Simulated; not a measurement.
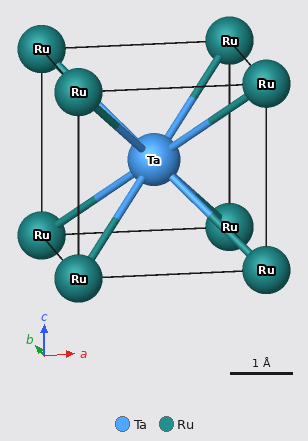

Normal modes of crystalline TaRu, space group Pm-3m (No. 221), at the zone centre. The picture is a ball-and-stick view of the cell of the calculation, seen slightly off an axis.

Theory: DFT LDA, scalar-relativistic, plane waves, PAW. Settings: plane-wave cutoff 420 eV; k-point mesh 14 × 14 × 14; occupations fermi dirac; smearing width 0.15 eV; no spin polarisation.

The frequencies depend somewhat on the k-mesh and the smearing.

> Which optical modes does it have, at what frequencies, and is it stable there?

The calculation's cell holds 2 atoms, so there are 3 optical modes, in 1 level. The optical modes span T₁u. No level is unstable.

| level | symmetry | frequency (cm⁻¹) | activity |
| --- | --- | --- | --- |
| 1 | T₁u | 146 | infrared-active |

In this calculation the crystal has no gap, so free carriers would screen its infrared response.

The modes drawn as arrows (one member of each degenerate set):

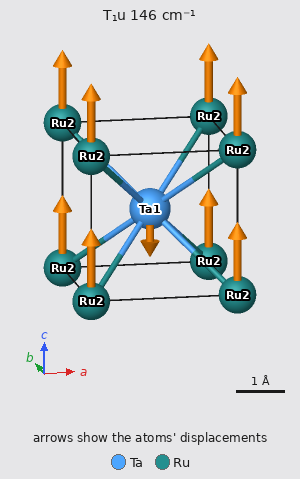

A run of the LDA phonon calculation behind this took 47 s of wall time on one thread of Intel Xeon Platinum 8259CL (Skylake/Cascade Lake), with a peak memory of 0.83 GiB. The host was shared, so the time is rough. The program was a development build.
